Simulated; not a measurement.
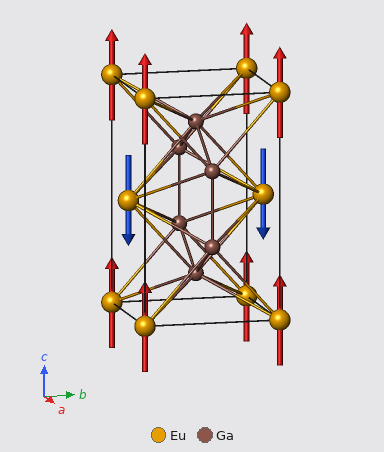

This ball-and-stick model is shown slightly off an axis. Lines trace the edges of the cell (the run's own, in a reduced setting). Arrows are the site magnetic moments above 0.25 μB; longer means larger, and red and blue are up and down (without spin-orbit coupling the axis itself is arbitrary).

This is one of several states within 2 meV/atom of each other for EuGa$_{2}$. The calculation used DFT, PAW plane waves, PBE, with a 420 eV plane-wave basis, k-points about 0.35 Å⁻¹ apart, Fermi-Dirac smearing of 0.1 eV, collinear spins.

Which kind of magnetic order is this?

Answer. Antiferromagnetic (within this cell). Site moments: 1 Eu +6.7 μB and 1 Eu −6.7 μB. The net spin moment of the whole cell is 0.0 μB.

The picture shows a structure as deposited in the Crystallography Open Database, scaled to 96.2 % of the listed volume; the geometry isn't optimised. It was run through an electronic-structure code as a DFT input.

Cost: the run behind this (6 atoms in its input) took 3.7 min of wall time on one thread (processor not recorded). The program was a development build.
